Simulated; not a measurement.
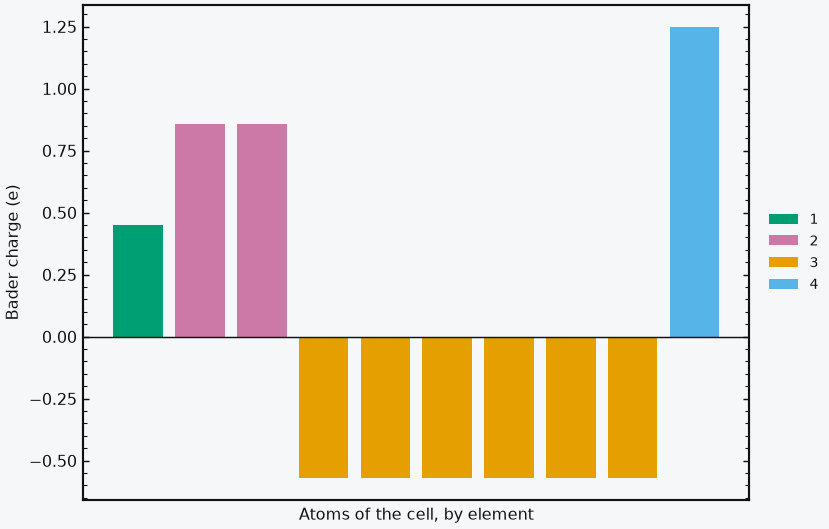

Bader charges of the atoms (positive: electrons lost).

Calculation on Cs₂AgSbBr₆, space group Fm-3m (No. 225), 10 atoms in the cell.

Method: DFT LDA, scalar-relativistic, plane waves, PAW, no spin polarisation, 4×4×4 k mesh, 420 eV cutoff.

Which number is which element?

Answer. 1 is Ag; 2 is Cs; 3 is Br; 4 is Sb. The Bader charges are Sb +1.25 e, Cs +0.86 e, Ag +0.45 e and Br −0.57 e.

Time and hardware: the LDA single point behind this took 2.6 min of wall time on 2 threads of Intel Xeon at 2.5 GHz (Skylake/Cascade Lake). Shared host; development build.
